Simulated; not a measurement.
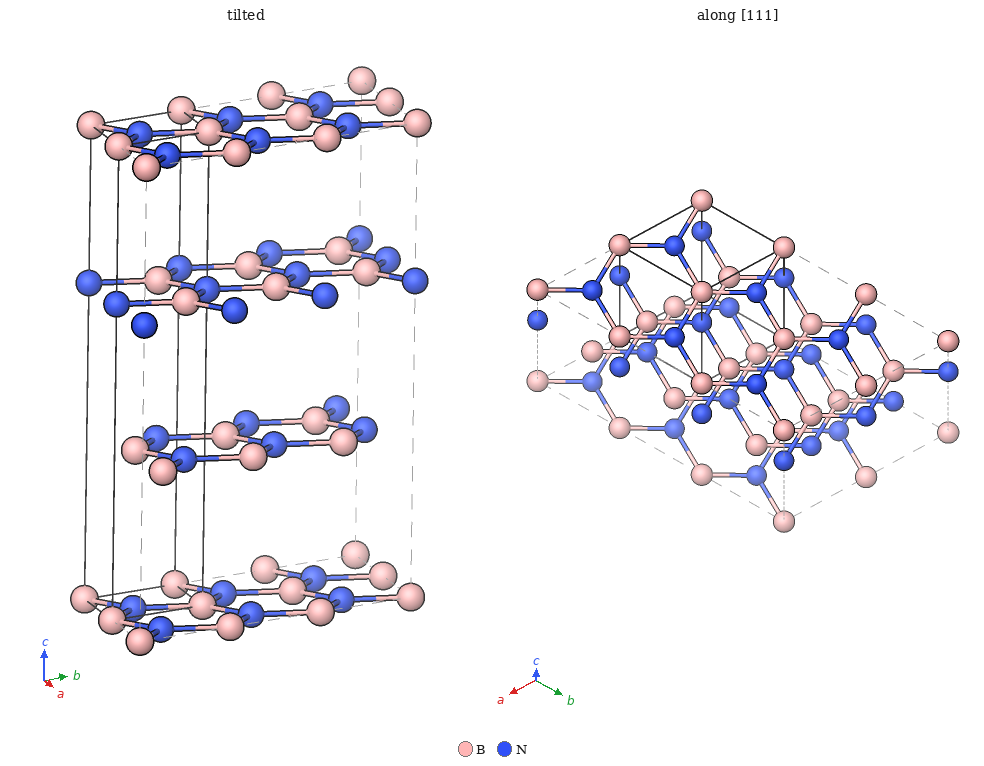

Crystal structure, ball-and-stick style, seen slightly off an axis and along [111]. The drawing covers 2×3×1 cells, and the solid lines enclose one unit cell. Cell: a = 2.506 Å, b = 2.506 Å, c = 9.902 Å, α = 91.72°, β = 86.57°, γ = 120.00°.

Chemical formula BN. Its symmetry is the lowest possible, P1. Atoms per cell: 6 (3 B, 3 N). Around each B lie three N in a trigonal planar arrangement at about 1.4 Å. Each N atom is coordinated by three B in a trigonal planar arrangement at about 1.4 Å. The contacts within bonding distance build BN layers parallel to (001).

Its origin is a structure listed in the Materials Project. Later steps of the study changed the cell or its atoms. It was run through an electronic-structure code as a DFT input.

The run behind this (6 atoms in its input) took 59 s (wall time) on one thread of Arm Neoverse V2, with a peak memory of 0.53 GiB. The host was shared, and the program was a development build.
